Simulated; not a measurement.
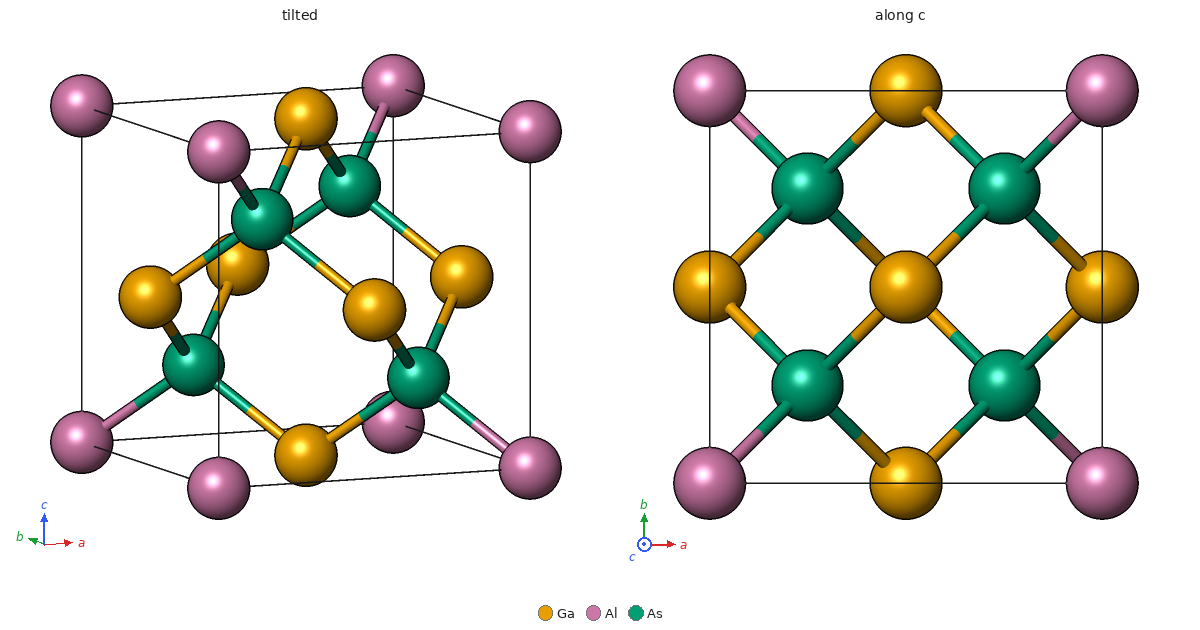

Shown here is a ball-and-stick view of the crystal, taken slightly off an axis and along the c axis. The wireframe shows the conventional unit cell.

AlGa3As4, space group P-43m (No. 215), a = 5.74 Å, b = 5.74 Å, c = 5.74 Å, α = 90.00°, β = 90.00°, γ = 90.00°.

The numbers come from an electronic-structure code, DFT PBE, scalar-relativistic, plane waves, PAW, using a plane-wave cutoff of 420 eV, k-points about 0.18 Å⁻¹ apart, Gaussian smearing of 0.01 eV, no spin polarisation.

Predict the gap.

A semiconductor at this level, with a gap of 0.54 eV on the k-mesh (the true edges may lie between mesh points, so the gap can be somewhat smaller).

Origin of the cell: a structure listed in the Materials Project, with elements exchanged, so it need not be a known form of the compound. This is the structure after a relaxation with DFT PBE, scalar-relativistic, plane waves, PAW.

Cost: the PBE cell relaxation behind this (8 atoms in its input) needed 69 s of wall time on one thread of Intel Xeon Platinum 8259CL (Skylake/Cascade Lake), with a peak memory of 0.61 GiB. The host was shared, and the program was a development build.
